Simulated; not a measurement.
System: SiNi₂, space group Pnma (No. 62).

Starting cell:
```
CELL_PARAMETERS angstrom
5.02206 0.00000 0.00000
0.00000 3.72991 0.00000
0.00000 0.00000 7.07655
ATOMIC_POSITIONS crystal
Si 0.28678 0.75000 0.61471
Si 0.71322 0.25000 0.38529
Si 0.21322 0.25000 0.11471
Si 0.78678 0.75000 0.88529
Ni 0.95940 0.75000 0.20384
Ni 0.04060 0.25000 0.79616
Ni 0.54060 0.25000 0.70384
Ni 0.45940 0.75000 0.29616
Ni 0.83058 0.75000 0.56030
Ni 0.16942 0.25000 0.43970
Ni 0.66942 0.25000 0.06030
Ni 0.33058 0.75000 0.93970
```

Method: third-order Birch-Murnaghan fit to density functional energies at scaled volumes of the given relaxed cell, shape and atoms relaxed at each volume (as far as symmetry leaves them free); energies count from the fitted minimum; plane waves with PAW datasets, Γ-centred k mesh. Level: PBE, no spin polarisation.

| setting | value |
| --- | --- |
| wave cutoff | 420 eV |
| k mesh | 8×10×6 |
| occupations | Gaussian |
| smearing width | 0.1 eV |

What does the calculation give for the energy above the minimum and pressure against volume? The volume takes the values 9.721, 10.052, 10.384, 10.715, 11.046, 11.378, 11.709, 12.151 Å³/atom.

A third-order Birch–Murnaghan fit gives V0 = 11.05 Å³/atom, B0 = 183 GPa and B′ = 5.6. The energy above the minimum is 120.0 meV/atom at volume 9.721 Å³/atom and 50.9 meV/atom at 12.151 Å³/atom; the lowest computed point is at volume 11.046 Å³/atom (−0.2 meV/atom). The pressure falls from 33.08 GPa at volume 9.721 Å³/atom to −12.64 GPa at 12.151 Å³/atom, and changes sign near 11.05 Å³/atom. The solid is metallic at every point.

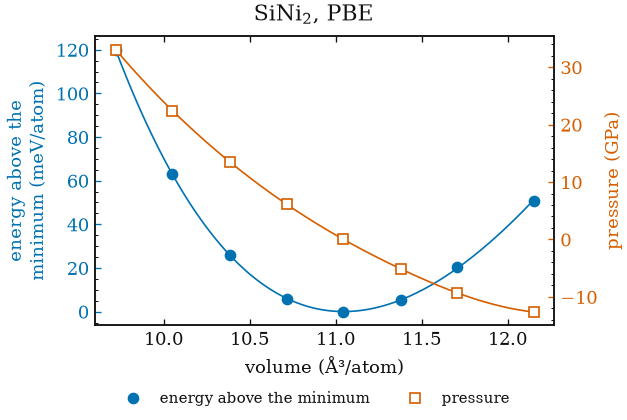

Note: no spin polarisation, a magnetic state may lie lower.

Wall time of the runs with 12 atoms in the input, where recorded: PBE fixed-volume relaxation (5 runs), 99 s to 8.1 min each on 2 to 4 threads; PBE cell relaxation, 7.5 min on 2 threads. They ran on Intel Xeon at 2.5 GHz (Skylake/Cascade Lake) or Intel Xeon at 2.7 GHz. Launch command of the longest: `dft run input.yaml --threads 2 --pin off --max-ram 5120MiB --backend cpu --events-out ev --progress --plain --runs-dir out`. The times give a sense of scale, and aren't a controlled comparison. The hosts were shared, and the program was a development build.
